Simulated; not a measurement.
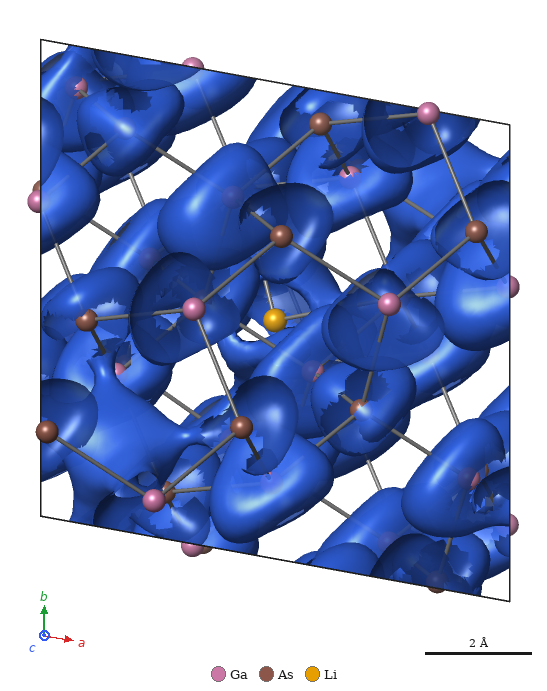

Figure 1: Interstitial Li in GaAs (48-site supercell, charge +1 at the neutral defect's positions). Change of density from the neutral defect, for each electron removed, positive where density is lost: blue surfaces at +0.0015, none at −0.0015 1/Å³, in the supercell (defect at the centre) seen along the c axis (the regions close to the nuclei are left out). Cores are masked to 0.8 Å (Ga), 0.8 Å (As) and 0.8 Å (Li).

Host space group P6_3mc; k mesh 2×2×2, Gaussian smearing of 0.05 eV; spin-polarised; the charge is compensated by a uniform background, with no correction for the cell's size. The Li atom has relaxed 0.8 Å away from where it was put; distances are from its end position. The host cell comes from a database of computed structures, not from a measurement. The defect started at one place with small seeded moments; other sites and spin states weren't tried.

All numbers below come from an electronic-structure code, DFT PBE, scalar-relativistic, plane waves, PAW.

Core electrons are frozen (PAW), so the fields are smoothed inside the atomic spheres.

Question: Where does the charge come from or go?

Answer: The map is the change of the whole density, so it holds the host's screening as well as the carrier: under 10 % of it stands above the even share that like atoms far from the site hold, and about 15 % lies on the seven atoms within 2.8 Å of the site, out of 49.
- Shares are sums over atomic cells sized by the Bader volumes.
- Neither charge state keeps a moment in this calculation; in the one with an odd electron count both spins share partly filled bands, which isn't shown to be the ground state.
- The neutral cell has no gap at its Fermi level: its highest electrons sit in a partly filled band, so moments needn't be whole; PBE's narrow gaps, its spreading of carriers and the small cell can add to this.

Run times: 2.3 min (charged defect), 12 s (perfect supercell) and 2.2 min (neutral defect), on 8 threads of Intel(R) Xeon(R) 6975P-C (Granite Rapids), with other jobs on the host.
